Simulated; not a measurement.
**Nudged elastic band of Al$_{4}$In$_{4}$Sb$_{8}$F (charge −1) (part 1 of 3)**

The run: nudged elastic band of Al$_{4}$In$_{4}$Sb$_{8}$F (defect cell, 17 atoms in the cell, total charge −1). Method and program: DFT PBEsol, scalar-relativistic, plane waves, PAW, no spin polarisation.

The structure derives from a Materials Project entry. It belongs to a series of runs on one base structure; here: climbing-image band for the jump of F by 3.99 A.

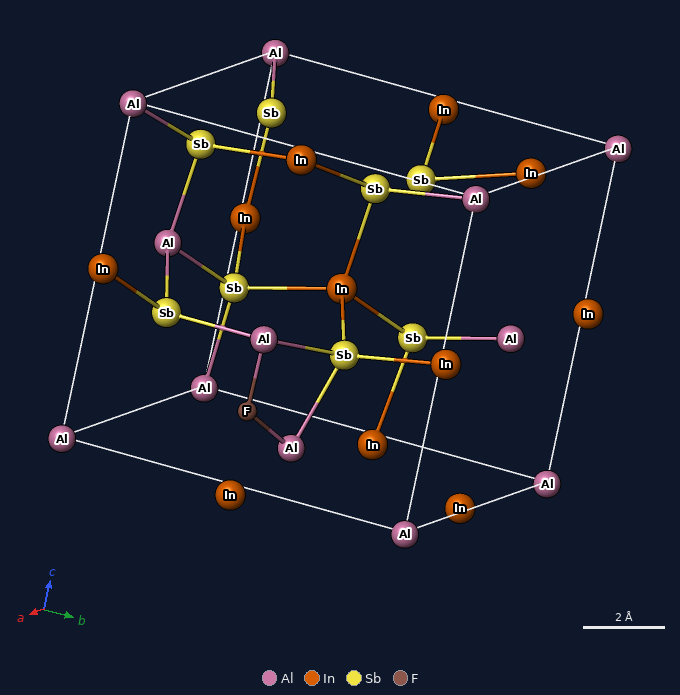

Fig. 1: The starting structure (ball-and-stick view of the cell of the calculation, seen slightly off an axis). An atom can appear more than once, as a periodic image.

## Key numbers

```csv
quantity,value
outcome,converged
"highest image above the start",0.858 eV
"highest image above the end",0.858 eV
electrons treated,192
hardware,"4 threads of AMD EPYC (Zen 5), 32 GiB of memory available, shared host"
wall time,28 min (CPU time 73 min)
peak memory,4.8 GiB
```

## Remarks

The cell is charged and computed with a neutralising background, so its energy and pressure depend on the cell and aren't those of a real crystal. The order of the saddle point was not checked.

## Input file
```yaml
crystal:
  lattice:
    - [4.4775490542, -4.4775490542, -6.3307047604]
    - [4.4775490542, 4.4775490542, 6.3307047604]
    - [-4.4775490542, -4.4775490542, 6.3307047604]
  atoms:
    - { symbol: Al, position: [-0.0590649086, 0.4786462673, 0.4173051216] }
    - { symbol: Al, position: [0.5587831009, 0.4788048017, 0.0353183844] }
    - { symbol: Al, position: [0.5050920158, -4.1086e-06, 0.5028383478] }
    - { symbol: Al, position: [-0.0050973093, 4.1086e-06, -0.0073577143] }
    - { symbol: In, position: [0.4907982293, 0.5004093797, 0.5075853773] }
    - { symbol: In, position: [0.0320873532, 0.5099763679, -0.0241501698] }
    - { symbol: In, position: [0.0094238413, 0.0190829111, 0.5076107937] }
    - { symbol: In, position: [0.4681287882, -0.0539976075, -0.0241851806] }
    - { symbol: Sb, position: [0.2499893105, 0.1163323246, 0.3640984448] }
    - { symbol: Sb, position: [0.7500106895, 0.1216631009, 0.8693948969] }
    - { symbol: Sb, position: [0.7500244433, 0.6402488303, 0.3879873168] }
    - { symbol: Sb, position: [0.2499718096, 0.567971587, 0.8157099059] }
    - { symbol: Sb, position: [0.2470650558, 0.6358277117, 0.3629618982] }
    - { symbol: Sb, position: [0.770819241, 0.6358538911, 0.8867251805] }
    - { symbol: Sb, position: [0.7293573421, 0.1181627511, 0.3629277349] }
    - { symbol: Sb, position: [0.2531546736, 0.118168497, 0.8867421088] }
    - { symbol: F, position: [0.7499674078, 0.405773361, 0.1534693292] }
total_charge: -1
basis:
  ecutwfc: 420
  xc_grid: 2
kpoints:
  mp_grid: { grid: [3, 3, 3], shift: [0.0, 0.0, 0.0] }
hamiltonian:
  xc: pbesol
scf:
  occupations: { method: gaussian, width: 0.02 }
output:
  forces: true
neb:
  images: 5
  f_tol: 0.05
  max_iterations: 70
  order_check: false
  final_atoms:
    - { symbol: Al, position: [0.0613411457, 0.5826948784, 0.5236299698] }
    - { symbol: Al, position: [0.4971575436, 0.4971616522, 0.002253668] }
    - { symbol: Al, position: [0.4434864173, -0.0353183844, 0.5234647165] }
    - { symbol: Al, position: [0.007361823, 0.0073577143, 0.002260405] }
    - { symbol: In, position: [0.5114721173, 0.4923892063, 0.5018130476] }
    - { symbol: In, position: [-0.0071759977, 0.4924146227, -0.0167871481] }
    - { symbol: In, position: [-0.0298124269, 0.0241851806, 0.4923139689] }
    - { symbol: In, position: [0.5341265377, 0.0241501698, 0.056237523] }
    - { symbol: Sb, position: [0.2314263882, 0.1132578912, 0.3664125648] }
    - { symbol: Sb, position: [0.7491287106, 0.1132748195, 0.8840940604] }
    - { symbol: Sb, position: [0.7552350162, 0.6370722651, 0.3664296073] }
    - { symbol: Sb, position: [0.2728658135, 0.6370381018, 0.8841031576] }
    - { symbol: Sb, position: [0.2522615135, 0.6120126832, 0.3620371265] }
    - { symbol: Sb, position: [0.7522338798, 0.6359015552, 0.8858908656] }
    - { symbol: Sb, position: [0.7522616811, 0.1842900941, 0.4342619037] }
    - { symbol: Sb, position: [0.252268204, 0.1306051031, 0.8806157926] }
    - { symbol: F, position: [1.2523040318, 0.8465306708, 0.5964980785] }
```

Launched with:
```bash
dft run input.yaml --threads 4 --pin off --max-ram 10240MiB --backend cpu --events-out ev --progress --plain --runs-dir out
```

## Output
```
Warning: neb: disabling space-group detection — the band's intermediate images generally break the endpoint symmetry, so no spatial operation reduces the k-mesh or symmetrises the density, except that a semilocal band can use its path's symmetry ahead of convergence; time reversal is kept, so that k and −k are solved as one point where they differ and the mesh holds both, and exact exchange and, on two spinor components, a DFT+U term hold to it where the run has them: on two components no moment then forms, and a state that bears one, which a typed moment (crystal.atoms[].spin; refused beside efield: under a hybrid functional) reaches, can lie lower, under hf by electronvolts; crystal.symmetry.detect: false (a key that needs symmetry detection or time reversal refuses this as the deck is read) with time_reversal: false beside it drops time reversal too
Engine: dft, x86_64-unknown-linux-gnu
Pseudopotentials: kind: paw
Pseudopotential: Al, paw, valence charge 3, recommended cutoff 420 eV (normal), Al.paw
Pseudopotential: In, paw, valence charge 13, recommended cutoff 420 eV (normal), In.paw
Pseudopotential: Sb, paw, valence charge 15, recommended cutoff 420 eV (normal), Sb.paw
Pseudopotential: F, paw, valence charge 7, recommended cutoff 420 eV (normal), F.paw
Functional definition: PBEsol
  exchange = pbesol_x
  correlation = pbesol_c
parallel-image band execution: 4 concurrent image workers
NEB image 0
Crystal: 17 atoms, lattice volume = 507.683 Å³
Basis set: ecut = 420 eV, 9841 PW (Γ), exchange–correlation on 120×120×120 points (8 copies of the dense FFT grid, shifted against one another)
Bands: 116, of which v1, the nominal top of the filled ones, is band 96 counted from 1 (95 counted from 0)
Symmetry: 1 space group operations
k-points: 14 of 27 (time reversal used)
Non-local potential: Al, projectors of the file, l = 0: 2, l = 1: 2, l = 2: 1
Non-local potential: In, projectors of the file, l = 0: 2, l = 1: 2, l = 2: 2, l = 3: 2
Non-local potential: Sb, projectors of the file, l = 0: 2, l = 1: 2, l = 2: 2, l = 3: 2
Non-local potential: F, projectors of the file, l = 0: 2, l = 1: 2, l = 2: 1
PAW form: soft (Blöchl's): semilocal exchange-correlation on the pseudo side does not see the compensation charge
PAW frozen core: Al, regenerated for the run's functional, and the local potential with it (the file was generated under x = pbe(κ = 0.804, μ = 0.2195149727645171), c = pbe(β = 0.06672455060314922))
PAW frozen core: In, regenerated for the run's functional, and the local potential with it (the file was generated under x = pbe(κ = 0.804, μ = 0.2195149727645171), c = pbe(β = 0.06672455060314922))
PAW frozen core: Sb, regenerated for the run's functional, and the local potential with it (the file was generated under x = pbe(κ = 0.804, μ = 0.2195149727645171), c = pbe(β = 0.06672455060314922))
PAW frozen core: F, regenerated for the run's functional, and the local potential with it (the file was generated under x = pbe(κ = 0.804, μ = 0.2195149727645171), c = pbe(β = 0.06672455060314922))
PAW one-centre angular grid: Al, 110 points (default); XC on 64 Gauss nodes
PAW one-centre angular grid: In, 590 points (default); XC on 64 Gauss nodes
PAW one-centre angular grid: Sb, 590 points (default); XC on 64 Gauss nodes
PAW one-centre angular grid: F, 110 points (default); XC on 64 Gauss nodes
Initial density: superposition of atomic densities (neutral atoms scaled as one to the charged cell's electrons: chi_scale 0, normalization atom), corrected by the library's trained network
Initial wavefunctions: pseudopotential atomic-orbital guess
Functional: x = pbesol(κ = 0.804, μ = 0.12345679012345678), c = pbesol(β = 0.046)
SCF iter   1: F=—  HF=-76260.313244 eV  |F-HF|=—  |Δ(HF+E_count)|=         —  Δρ=1.58e-2  dr2=1.33e0  ethr=1.77e-3  ⟨swp⟩=6.6  Hψ=6420  notcnv=0  defer=39
preconditioner: auto → Resta (q_TF=auto, 2.320 Å⁻¹)  ε∞=3.5  [insulator: Δε(μ)=0.309 eV  Ē_g=10.877 eV  σ=0.020 eV  W_gap=1.00  n_scr=112 (ndim 8)  ℏωp=17.3 eV  f_vac=0.047  D(μ)=0.00/eV (n_scr^D=0)  ε∞_Penn≈3.5]
SCF iter   2: F=—  HF=-76259.802877 eV  |F-HF|=—  |Δ(HF+E_count)|=   5.10e-1  Δρ=4.87e-3  dr2=1.60e-1  ethr=6.94e-4  ⟨swp⟩=4.0  Hψ=3368  notcnv=0  defer=195
SCF iter   3: F=—  HF=-76259.743207 eV  |F-HF|=—  |Δ(HF+E_count)|=   5.97e-2  Δρ=1.92e-3  dr2=2.33e-2  ethr=8.33e-5  ⟨swp⟩=3.0  Hψ=3957  notcnv=0  defer=195
SCF iter   4: F=—  HF=-76259.736176 eV  |F-HF|=—  |Δ(HF+E_count)|=   7.03e-3  Δρ=8.08e-4  dr2=3.96e-3  ethr=1.21e-5  ⟨swp⟩=2.0  Hψ=2745  notcnv=0  defer=195
SCF iter   5: F=—  HF=-76259.735588 eV  |F-HF|=—  |Δ(HF+E_count)|=   5.88e-4  Δρ=1.68e-4  dr2=2.18e-4  ethr=2.06e-6  ⟨swp⟩=2.0  Hψ=2219  notcnv=0  defer=195
SCF iter   6: F=—  HF=-76259.735720 eV  |F-HF|=—  |Δ(HF+E_count)|=   1.32e-4  Δρ=6.01e-5  dr2=2.75e-5  ethr=1.13e-7  ⟨swp⟩=2.0  Hψ=1919  notcnv=0  defer=195
SCF iter   7: F=—  HF=-76259.735388 eV  |F-HF|=—  |Δ(HF+E_count)|=   3.32e-4  Δρ=1.76e-5  dr2=1.69e-6  ethr=1.43e-8  ⟨swp⟩=2.0  Hψ=2773  notcnv=0  defer=195
SCF iter   8: F=—  HF=-76259.735390 eV  |F-HF|=—  |Δ(HF+E_count)|=   2.40e-6  Δρ=3.59e-6  dr2=1.35e-7  ethr=8.81e-10  ⟨swp⟩=2.0  Hψ=1919  notcnv=0  defer=195
SCF iter   9: F=-76259.735390 eV  HF=-76259.735390 eV  |F-HF|=5.02e-9  |Δ(HF+E_count)|=   7.53e-8  Δρ=1.31e-6  dr2=1.98e-8  ethr=5.21e-11  ⟨swp⟩=4.2  Hψ=5141  notcnv=0
SCF 1 converged in 9 iterations: F = -76259.735390 eV  dr2 = 1.98e-8
  greatest PAW one-centre occupation: 0.996 electrons in one spin orbital (limit 2), on the Sb atom at site 11 (counted from 0), in its partial waves of l = 2
NSCF: frozen V_eff on 14 k-points
NEB image 6
SCF iter   1: F=—  HF=-76260.314273 eV  |F-HF|=—  |Δ(HF+E_count)|=         —  Δρ=1.58e-2  dr2=1.34e0  ethr=1.77e-3  ⟨swp⟩=6.5  Hψ=6607  notcnv=0  defer=43
SCF iter   2: F=—  HF=-76259.802663 eV  |F-HF|=—  |Δ(HF+E_count)|=   5.12e-1  Δρ=4.86e-3  dr2=1.60e-1  ethr=6.96e-4  ⟨swp⟩=4.0  Hψ=3365  notcnv=0  defer=195
SCF iter   3: F=—  HF=-76259.743221 eV  |F-HF|=—  |Δ(HF+E_count)|=   5.94e-2  Δρ=1.93e-3  dr2=2.33e-2  ethr=8.31e-5  ⟨swp⟩=3.0  Hψ=3509  notcnv=0  defer=195
SCF iter   4: F=—  HF=-76259.736188 eV  |F-HF|=—  |Δ(HF+E_count)|=   7.03e-3  Δρ=8.11e-4  dr2=3.98e-3  ethr=1.22e-5  ⟨swp⟩=2.0  Hψ=2745  notcnv=0  defer=195
SCF iter   5: F=—  HF=-76259.735589 eV  |F-HF|=—  |Δ(HF+E_count)|=   5.99e-4  Δρ=1.69e-4  dr2=2.20e-4  ethr=2.07e-6  ⟨swp⟩=2.0  Hψ=2219  notcnv=0  defer=195
SCF iter   6: F=—  HF=-76259.735720 eV  |F-HF|=—  |Δ(HF+E_count)|=   1.31e-4  Δρ=6.17e-5  dr2=2.89e-5  ethr=1.15e-7  ⟨swp⟩=2.0  Hψ=1919  notcnv=0  defer=195
SCF iter   7: F=—  HF=-76259.735388 eV  |F-HF|=—  |Δ(HF+E_count)|=   3.32e-4  Δρ=1.77e-5  dr2=1.69e-6  ethr=1.50e-8  ⟨swp⟩=2.0  Hψ=2773  notcnv=0  defer=195
SCF iter   8: F=—  HF=-76259.735390 eV  |F-HF|=—  |Δ(HF+E_count)|=   2.46e-6  Δρ=3.52e-6  dr2=1.30e-7  ethr=8.83e-10  ⟨swp⟩=2.0  Hψ=1919  notcnv=0  defer=195
SCF iter   9: F=-76259.735390 eV  HF=-76259.735390 eV  |F-HF|=3.90e-9  |Δ(HF+E_count)|=   7.35e-8  Δρ=1.30e-6  dr2=1.86e-8  ethr=5.21e-11  ⟨swp⟩=4.1  Hψ=5139  notcnv=0
SCF 2 converged in 9 iterations: F = -76259.735390 eV  dr2 = 1.86e-8
[... from here on the iterations of each SCF are left out, up to the last one ...]
NSCF: frozen V_eff on 14 k-points
NEB end point (image 0): max|allowed force component| = 6.849e-3 eV/Å (the criterion of neb.relax_end_points is 1.000e-2)
NEB end point (image 6): max|allowed force component| = 6.849e-3 eV/Å (the criterion of neb.relax_end_points is 1.000e-2)
NEB image 1
preconditioner: auto → Resta (q_TF=auto, 2.320 Å⁻¹)  ε∞=3.5  [insulator: Δε(μ)=0.291 eV  Ē_g=10.908 eV  σ=0.020 eV  W_gap=1.00  n_scr=112 (ndim 8)  ℏωp=17.3 eV  f_vac=0.049  D(μ)=0.00/eV (n_scr^D=0)  ε∞_Penn≈3.5]
SCF 3 converged in 9 iterations: F = -76258.586997 eV  dr2 = 1.59e-8
NEB image 2
preconditioner: auto → LDOS  [insulator: Δε(μ)=0.022 eV  Ē_g=10.950 eV  σ=0.020 eV  W_gap=0.56  n_scr=112 (ndim 8)  ℏωp=17.3 eV  f_vac=0.052  D(μ)=4.22/eV (n_scr^D=14)  ε∞_Penn≈3.5  β→1.0]
SCF 4 converged in 10 iterations: F = -76253.801116 eV  dr2 = 5.91e-8
NEB image 3
preconditioner: auto → LDOS  [insulator: Δε(μ)=0.054 eV  Ē_g=10.984 eV  σ=0.020 eV  W_gap=0.75  n_scr=112 (ndim 8)  ℏωp=17.3 eV  f_vac=0.051  D(μ)=6.68/eV (n_scr^D=26)  ε∞_Penn≈3.5  β→1.0]
SCF 5 converged in 14 iterations: F = -76249.218039 eV  dr2 = 6.66e-8
NEB image 4
preconditioner: auto → LDOS  [insulator: Δε(μ)=0.022 eV  Ē_g=10.950 eV  σ=0.020 eV  W_gap=0.56  n_scr=112 (ndim 8)  ℏωp=17.3 eV  f_vac=0.052  D(μ)=4.23/eV (n_scr^D=14)  ε∞_Penn≈3.5  β→1.0]
SCF 6 converged in 10 iterations: F = -76253.800947 eV  dr2 = 5.94e-8
NEB image 5
SCF 7 converged in 9 iterations: F = -76258.586903 eV  dr2 = 1.57e-8
NEB iter   1: max|band force component| = 3.815e1 eV/Å  barrier→ = 10.5174 eV  barrier← = 10.5174 eV  Δτ_max = 0.1978 Å  (70 SCF iters)
NEB image 1
Initial density: handed on by an earlier stage of this run
Initial wavefunctions: those handed on with the density
preconditioner: auto → Resta (q_TF=auto, 2.320 Å⁻¹)  ε∞=3.4  [insulator: Δε(μ)=0.360 eV  Ē_g=11.126 eV  σ=0.020 eV  W_gap=1.00  n_scr=112 (ndim 8)  ℏωp=17.3 eV  f_vac=0.031  D(μ)=0.00/eV (n_scr^D=0)  ε∞_Penn≈3.4]
SCF 8 converged in 8 iterations: F = -76259.058559 eV  dr2 = 7.04e-8
NEB image 2
preconditioner: auto → Resta (q_TF=auto, 2.320 Å⁻¹)  ε∞=3.4  [insulator: Δε(μ)=0.093 eV  Ē_g=11.138 eV  σ=0.020 eV  W_gap=1.00  n_scr=112 (ndim 8)  ℏωp=17.3 eV  f_vac=0.032  D(μ)=0.02/eV (n_scr^D=0)  ε∞_Penn≈3.4]
SCF 9 converged in 8 iterations: F = -76257.216891 eV  dr2 = 6.86e-8
NEB image 3
preconditioner: auto → LDOS  [metal: Δε(μ)=0.000 eV  Ē_g=11.140 eV  σ=0.020 eV  W_gap=0.00  n_scr=112 (ndim 8)  ℏωp=17.3 eV  f_vac=0.031  D(μ)=8.36/eV (n_scr^D=58)  β→1.0]
SCF 10 converged in 18 iterations: F = -76256.300832 eV  dr2 = 6.87e-8
NEB image 4
preconditioner: auto → Resta (q_TF=auto, 2.320 Å⁻¹)  ε∞=3.4  [insulator: Δε(μ)=0.093 eV  Ē_g=11.138 eV  σ=0.020 eV  W_gap=1.00  n_scr=112 (ndim 8)  ℏωp=17.3 eV  f_vac=0.031  D(μ)=0.02/eV (n_scr^D=0)  ε∞_Penn≈3.4]
SCF 11 converged in 8 iterations: F = -76257.216725 eV  dr2 = 6.87e-8
NEB image 5
SCF 12 converged in 8 iterations: F = -76259.058563 eV  dr2 = 7.03e-8
NEB iter   2: max|band force component| = 1.055e1 eV/Å  barrier→ = 3.4346 eV  barrier← = 3.4346 eV  Δτ_max = 0.1933 Å  (50 SCF iters)
[... from here on the SCF iterations and repeated set-up lines of each step are left out, up to the last step ...]
NEB image 1
SCF 13 converged in 8 iterations: F = -76259.358846 eV  dr2 = 2.39e-8
NEB image 2
SCF 14 converged in 8 iterations: F = -76258.346389 eV  dr2 = 5.18e-8
NEB image 3
SCF 15 converged in 16 iterations: F = -76257.625051 eV  dr2 = 6.13e-8
NEB image 4
SCF 16 converged in 8 iterations: F = -76258.346411 eV  dr2 = 5.18e-8
NEB image 5
SCF 17 converged in 8 iterations: F = -76259.358913 eV  dr2 = 2.39e-8
NEB iter   3: max|band force component| = 6.328e0 eV/Å  barrier→ = 2.1103 eV  barrier← = 2.1103 eV  Δτ_max = 0.1879 Å  (48 SCF iters)
NEB image 1
SCF 18 converged in 8 iterations: F = -76259.541053 eV  dr2 = 4.05e-8
NEB image 2
SCF 19 converged in 8 iterations: F = -76258.839505 eV  dr2 = 3.20e-8
NEB image 3
SCF 20 converged in 8 iterations: F = -76258.473771 eV  dr2 = 5.55e-8
NEB image 4
SCF 21 converged in 8 iterations: F = -76258.839606 eV  dr2 = 3.20e-8
NEB image 5
SCF 22 converged in 8 iterations: F = -76259.541146 eV  dr2 = 4.06e-8
NEB iter   4: max|band force component| = 2.911e0 eV/Å  barrier→ = 1.2616 eV  barrier← = 1.2616 eV  Δτ_max = 0.1958 Å  (40 SCF iters)
NEB image 1
SCF 23 converged in 8 iterations: F = -76259.591931 eV  dr2 = 1.63e-8
NEB image 2
SCF 24 converged in 7 iterations: F = -76258.935881 eV  dr2 = 8.56e-8
NEB image 3
SCF 25 converged in 8 iterations: F = -76258.784607 eV  dr2 = 3.13e-8
NEB image 4
SCF 26 converged in 7 iterations: F = -76258.935983 eV  dr2 = 8.48e-8
NEB image 5
SCF 27 converged in 8 iterations: F = -76259.592018 eV  dr2 = 1.62e-8
NEB iter   5: max|band force component| = 1.162e0 eV/Å  barrier→ = 0.9508 eV  barrier← = 0.9508 eV  Δτ_max = 0.0980 Å  (38 SCF iters)
NEB image 1
SCF 28 converged in 8 iterations: F = -76259.622788 eV  dr2 = 1.05e-8
NEB image 2
SCF 29 converged in 7 iterations: F = -76258.969163 eV  dr2 = 1.75e-8
NEB image 3
SCF 30 converged in 8 iterations: F = -76258.848217 eV  dr2 = 9.21e-9
NEB image 4
SCF 31 converged in 7 iterations: F = -76258.969296 eV  dr2 = 1.77e-8
NEB image 5
SCF 32 converged in 8 iterations: F = -76259.622888 eV  dr2 = 1.06e-8
NEB iter   6: max|band force component| = 6.203e-1 eV/Å  barrier→ = 0.8872 eV  barrier← = 0.8872 eV  Δτ_max = 0.0488 Å  (38 SCF iters)
NEB image 1
SCF 33 converged in 7 iterations: F = -76259.623990 eV  dr2 = 1.50e-8
NEB image 2
SCF 34 converged in 7 iterations: F = -76258.971194 eV  dr2 = 3.74e-8
NEB image 3
SCF 35 converged in 7 iterations: F = -76258.871167 eV  dr2 = 3.77e-8
NEB image 4
SCF 36 converged in 7 iterations: F = -76258.971424 eV  dr2 = 3.75e-8
NEB image 5
SCF 37 converged in 7 iterations: F = -76259.624186 eV  dr2 = 1.50e-8
NEB iter   7: max|band force component| = 3.022e-1 eV/Å  barrier→ = 0.8642 eV  barrier← = 0.8642 eV  CI = image 3  Δτ_max = 0.1986 Å  (35 SCF iters)
NEB image 1
SCF 38 converged in 8 iterations: F = -76259.675274 eV  dr2 = 9.09e-9
NEB image 2
SCF 39 converged in 8 iterations: F = -76259.063716 eV  dr2 = 2.45e-8
NEB image 3
SCF 40 converged in 8 iterations: F = -76258.864405 eV  dr2 = 4.60e-8
NEB image 4
SCF 41 converged in 8 iterations: F = -76258.910265 eV  dr2 = 2.67e-8
NEB image 5
SCF 42 converged in 8 iterations: F = -76259.571688 eV  dr2 = 9.82e-9
NEB iter   8: max|band force component| = 2.356e-1 eV/Å  barrier→ = 0.8710 eV  barrier← = 0.8710 eV  CI = image 3  Δτ_max = 0.1963 Å  (40 SCF iters)
NEB image 1
SCF 43 converged in 8 iterations: F = -76259.630790 eV  dr2 = 8.02e-9
NEB image 2
SCF 44 converged in 8 iterations: F = -76258.976338 eV  dr2 = 2.51e-8
NEB image 3
SCF 45 converged in 8 iterations: F = -76258.878684 eV  dr2 = 4.76e-8
NEB image 4
SCF 46 converged in 8 iterations: F = -76258.979769 eV  dr2 = 2.51e-8
NEB image 5
SCF 47 converged in 8 iterations: F = -76259.632026 eV  dr2 = 1.18e-8
NEB iter   9: max|band force component| = 1.697e-1 eV/Å  barrier→ = 0.8567 eV  barrier← = 0.8567 eV  CI = image 3  Δτ_max = 0.1996 Å  (40 SCF iters)
NEB image 1
SCF 48 converged in 8 iterations: F = -76259.682229 eV  dr2 = 1.05e-8
NEB image 2
SCF 49 converged in 8 iterations: F = -76259.084331 eV  dr2 = 3.09e-8
NEB image 3
SCF 50 converged in 8 iterations: F = -76258.872493 eV  dr2 = 5.41e-8
NEB image 4
SCF 51 converged in 8 iterations: F = -76258.912269 eV  dr2 = 2.89e-8
NEB image 5
SCF 52 converged in 8 iterations: F = -76259.573908 eV  dr2 = 9.75e-9
NEB iter  10: max|band force component| = 9.817e-2 eV/Å  barrier→ = 0.8629 eV  barrier← = 0.8629 eV  CI = image 3  Δτ_max = 0.1948 Å  (40 SCF iters)
```
